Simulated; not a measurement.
# TiSi2: single-point calculation (part 2 of 2)

TiSi2 (slab, 18 atoms in the cell); DFT r2SCAN, scalar-relativistic, plane waves, PAW, no spin polarisation; cutoff 500 eV, 8×8×1 k-mesh, Gaussian smearing of 0.1 eV. The structure derives from an entry of the Crystallography Open Database. It belongs to a series of runs on one base structure; here: (0 1 0) slab cut from the bulk.

Geometry of the input (Å; fractional positions):
```
4.7807  0.0000  0.0000
-2.3903  4.2581  0.0000
0.0000  0.0000  26.7278
Si 0.0000  0.0000  0.2806
Ti 0.5000  0.5000  0.3075
Si 0.5000  0.0000  0.3344
Si 0.0000  0.5000  0.3576
Ti 0.0000  0.0000  0.3845
Si 0.5000  0.5000  0.4114
Si 0.5000  0.0000  0.4346
Ti 0.0000  0.5000  0.4615
Si 0.0000  0.0000  0.4884
Si 0.5000  0.5000  0.5116
Ti 0.5000  0.0000  0.5385
Si 0.0000  0.5000  0.5654
Si 0.0000  0.0000  0.5886
Ti 0.5000  0.5000  0.6155
Si 0.5000  0.0000  0.6424
Si 0.0000  0.5000  0.6656
Ti 0.0000  0.0000  0.6925
Si 0.5000  0.5000  0.7194
```

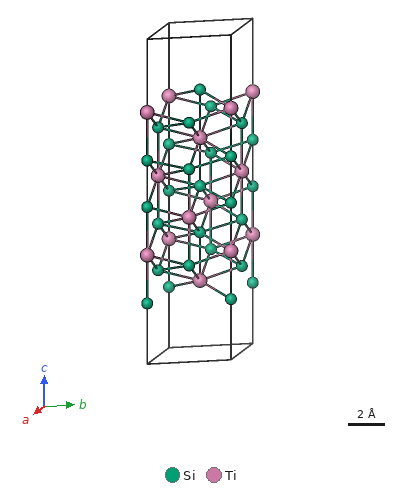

**Figure 1.** The structure (ball-and-stick view of the cell of the calculation, with the vacuum cut short, seen slightly off an axis). An atom can appear more than once, as a periodic image.

### Output, continued
```
--- Stress (GPa, compression-positive) ---
       -0.914512      -0.564383      -0.000000
       -0.564383      -0.843325       0.000000
       -0.000000       0.000000      -1.197557
  P = ⅓ Tr σ = -0.9851 GPa (-9.851 kbar)
--- Band table (eV; the first three rows and the last of 34) ---
  k-point 0: bands = ["-55.6863", "-55.6863", "-55.3189", "-55.3054", "-55.2882", "-55.2865", "-31.0527", "-31.0527", "-30.9400", "-30.9400", "-30.7816", "-30.7816", "-30.6354", "-30.6294", "-30.6202", "-30.5919", "-30.5842", "-30.5521", "-30.5457", "-30.5402", "-30.5339", "-30.5206", "-30.5196", "-30.5065", "-9.7942", "-9.0593", "-7.9403", "-6.5679", "-5.1622", "-4.0114", "-3.0468", "-2.8164", "-2.4430", "-2.3551", "-2.1488", "-2.0443", "-1.5981", "-1.4321", "-1.1085", "-0.8826", "-0.4782", "-0.4344", "-0.3469", "0.5575", "0.6416", "0.6785", "0.8617", "0.8808", "1.1967", "1.3098", "1.3131", "1.6423", "1.7399", "1.7532", "1.9675", "2.0492", "2.1593", "2.1716", "2.1964", "2.3621", "2.7409", "2.7838", "3.6822", "4.5262", "4.5387", "4.9261", "5.1925", "5.4661", "5.8251", "5.8382", "6.4729", "6.5314", "6.7078", "6.7707", "6.8104", "6.8318", "6.9255", "6.9516"]
  k-point 1: bands = ["-55.6862", "-55.6862", "-55.3181", "-55.3054", "-55.2885", "-55.2870", "-31.0531", "-31.0531", "-30.9402", "-30.9402", "-30.7820", "-30.7820", "-30.6381", "-30.6359", "-30.6138", "-30.6038", "-30.5754", "-30.5546", "-30.5475", "-30.5382", "-30.5338", "-30.5184", "-30.5171", "-30.5056", "-9.6590", "-8.9278", "-7.8146", "-6.4528", "-5.0826", "-4.4170", "-3.7333", "-3.6823", "-2.9400", "-2.6210", "-1.9988", "-1.4759", "-1.1644", "-1.0197", "-0.7198", "-0.6621", "-0.3668", "-0.3054", "-0.1403", "0.0496", "0.0853", "0.4182", "0.6225", "1.1536", "1.1539", "1.5435", "1.5666", "1.6067", "1.7314", "1.8790", "1.9854", "2.0641", "2.1253", "2.1506", "2.5629", "2.6960", "2.8093", "2.8161", "3.7799", "4.4154", "4.4247", "4.8347", "5.0048", "5.2398", "5.6325", "5.6341", "6.3378", "6.3393", "6.5433", "6.5689", "6.6173", "6.8042", "6.8066", "6.8825"]
  k-point 2: bands = ["-55.6861", "-55.6861", "-55.3157", "-55.3057", "-55.2891", "-55.2884", "-31.0541", "-31.0541", "-30.9408", "-30.9408", "-30.7830", "-30.7830", "-30.6498", "-30.6380", "-30.6164", "-30.6059", "-30.5683", "-30.5621", "-30.5517", "-30.5385", "-30.5305", "-30.5137", "-30.5112", "-30.5019", "-9.2601", "-8.5403", "-7.4467", "-6.1250", "-5.5709", "-5.1147", "-4.6346", "-4.2224", "-3.3985", "-3.1650", "-2.2214", "-1.8520", "-0.9856", "-0.7865", "-0.6875", "-0.6612", "-0.3397", "-0.1146", "0.1328", "0.2138", "0.3878", "0.4737", "0.7345", "1.0036", "1.2789", "1.6219", "1.7271", "1.8835", "1.9201", "2.0396", "2.1559", "2.1986", "2.3095", "2.3446", "2.9012", "2.9717", "3.1132", "3.1843", "3.9913", "4.2217", "4.2308", "4.5735", "4.6159", "4.9305", "5.2957", "5.3094", "6.0203", "6.1706", "6.1895", "6.2389", "6.3870", "6.4224", "6.5506", "6.7184"]
  k-point 33: bands = ["-55.6862", "-55.6862", "-55.3166", "-55.3017", "-55.2901", "-55.2901", "-31.0522", "-31.0522", "-30.9439", "-30.9439", "-30.7830", "-30.7829", "-30.6489", "-30.6328", "-30.6180", "-30.6167", "-30.5814", "-30.5587", "-30.5534", "-30.5346", "-30.5346", "-30.5142", "-30.5067", "-30.5015", "-8.0334", "-7.6823", "-7.5240", "-6.4859", "-5.7128", "-5.3111", "-5.2386", "-4.7006", "-4.5186", "-2.9222", "-2.7795", "-2.4914", "-2.0180", "-1.6746", "-1.6410", "-1.3241", "-0.6332", "-0.3559", "-0.1221", "0.1409", "1.1265", "1.1454", "1.1988", "1.5733", "1.6013", "1.7036", "1.7858", "2.2252", "2.2959", "2.4655", "2.4689", "2.7967", "2.9227", "3.2036", "3.3867", "3.4101", "3.9870", "4.0515", "4.3994", "4.4182", "4.4189", "4.6590", "4.8291", "4.9860", "5.4291", "5.5036", "5.7884", "5.7998", "5.8852", "6.0196", "6.0970", "6.2719", "6.3322", "6.3947"]
```

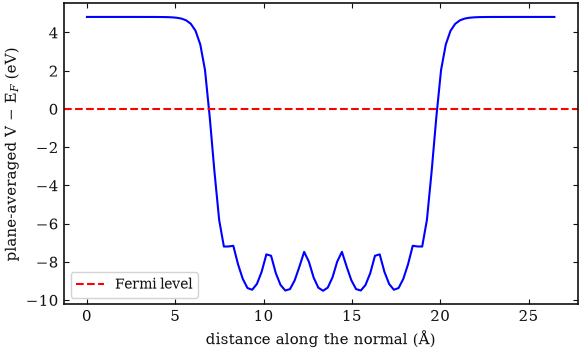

**Figure 2.** Plane average of the electrostatic potential energy of an electron across the cell, from the Fermi level. The vacuum level lies 4.81 eV above the Fermi level.

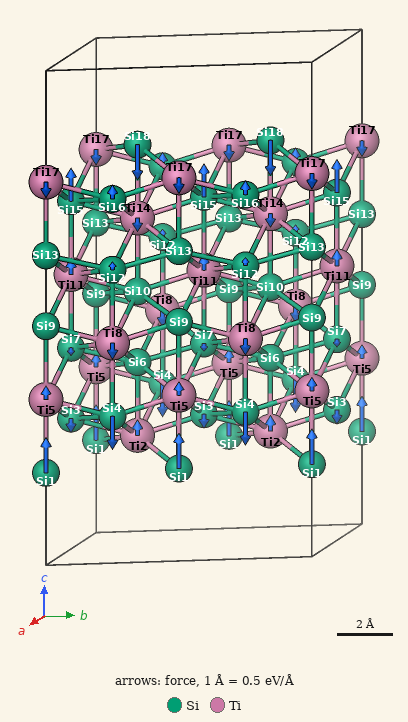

**Figure 3.** Forces on the atoms as blue arrows (ball-and-stick view of the 1 × 2 repeat of the cell, with the vacuum cut short, seen slightly off an axis; atoms are numbered from 1 in the order of the input); the smallest are left out. The largest act on Si1, Si18 (0.68 eV/Å); Si4, Si15 (0.64 eV/Å); Ti8, Ti11 (0.32 eV/Å); Ti2, Ti17 (0.31 eV/Å), among others. The geometry is not a stationary point of this energy.

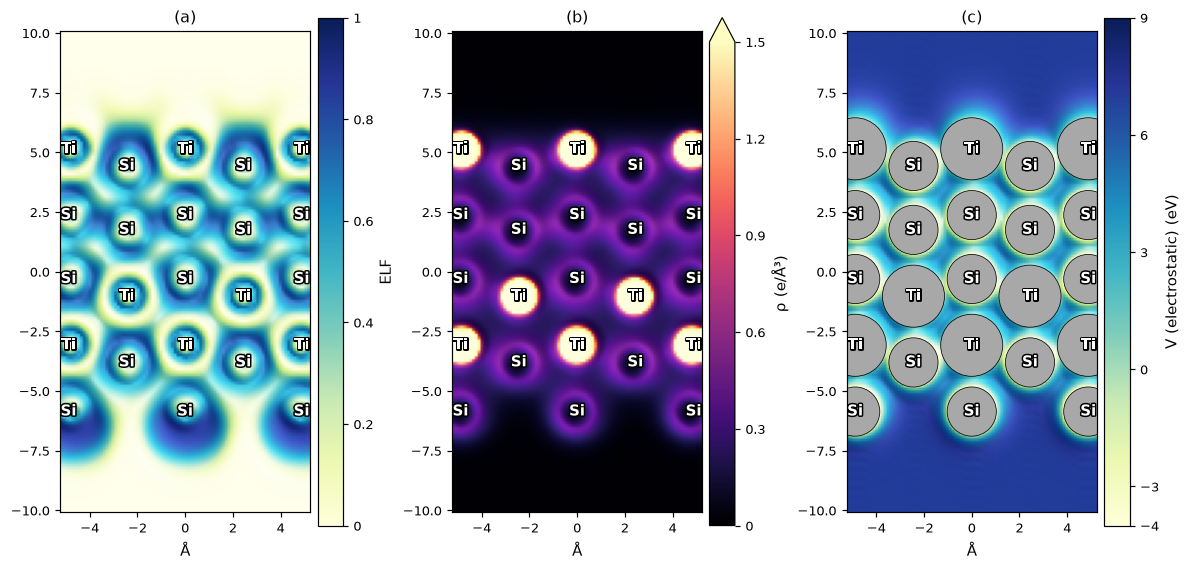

**Figure 4.** (a) electron localisation function; (b) valence pseudo-density; (c) electrostatic potential energy of an electron on the (100) plane of the calculation cell, a cut from vacuum to vacuum. Grey discs, where drawn, cover atomic cores. Atoms in the plane: Si and Ti. Si–Si (2.52 Å): ρ at the midpoint is about 0.41 e/Å³, a local maximum along the line; the ELF peaks at about 0.80 between the atoms (a shared electron pair). Ti–Si (2.55 Å): ρ is about 0.33 e/Å³ halfway; the ELF is about 0.40 at the midpoint. The density dies away to nearly zero in the vacuum. The strong features right at Ti lie inside the PAW spheres (semicore, d or f shells) and say nothing about bonding. The plotted fields are those of the smooth pseudo-waves, so they aren't physical inside the PAW spheres.

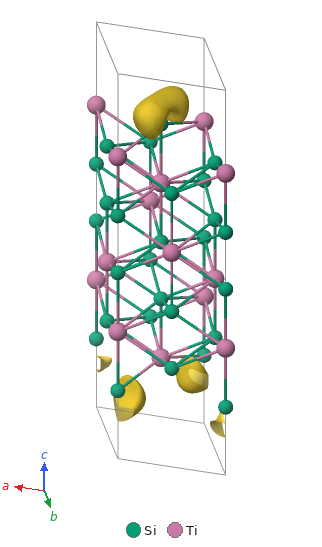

**Figure 5.** Isosurface of the electron localisation function at 0.85 (yellow), seen at an oblique angle. Only the valence region is drawn (cores and ρ < 0.01 e/Å³ removed). Sticks mark near contacts. Values along some short contacts: Ti–Si (2.55 Å): the ELF is about 0.40 at the midpoint.

### Results in brief

- outcome: converged
- electrons treated: 120
- free energy: −22699.3157 eV
- work function, top face: 4.81 eV
- work function, bottom face: 4.81 eV
- Fermi energy: 3.358 eV
- gap on the k-point mesh: none (metallic)
- work function (upper face): 4.81 eV
- largest force (length of the vector): 0.684 eV/Å
- wall time: 3.3 min (CPU time 6.5 min)
- peak memory: 2.4 GiB

### Notes

Warnings of the run: the exchange-correlation potential is rough where the density is thin.

Hardware used: 2 threads of AMD EPYC 7R43 (Zen 3). The host was shared, and the program was a development build.
